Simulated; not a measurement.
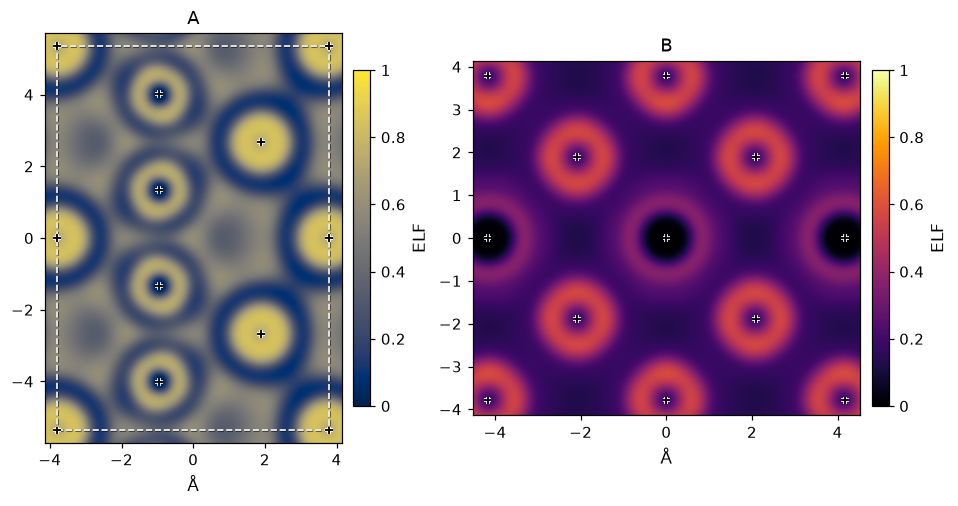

The ELF of 2 systems, each on a plane through atoms (crosses mark nuclei in the plane).

Computed with an electronic-structure code, DFT r2SCAN, scalar-relativistic, plane waves, PAW.

System 1: HfW$_{2}$, the (110) plane of the conventional cell. Space group Fd-3m.

System 2: TlPd$_{3}$, the (100) plane of the conventional cell. Space group I4/mmm; computed without spin polarisation.

Q: Match each panel to its system.

A: Panel A is system 1, HfW$_{2}$: the plane holds Hf and W. W–W (2.68 Å): the ELF is about 0.35 at the midpoint. Panel B is system 2, TlPd$_{3}$: the plane holds Tl and Pd. Tl–Pd (2.82 Å): the ELF is about 0.20 at the midpoint: no localised pair shows between them.

Timing: of two timed runs behind this (r2SCAN cell relaxation), the shorter took 2.3 min of wall time and the longer 12 min, on one thread of Arm Neoverse V1 or Arm Neoverse V2. Shared hosts; development build.
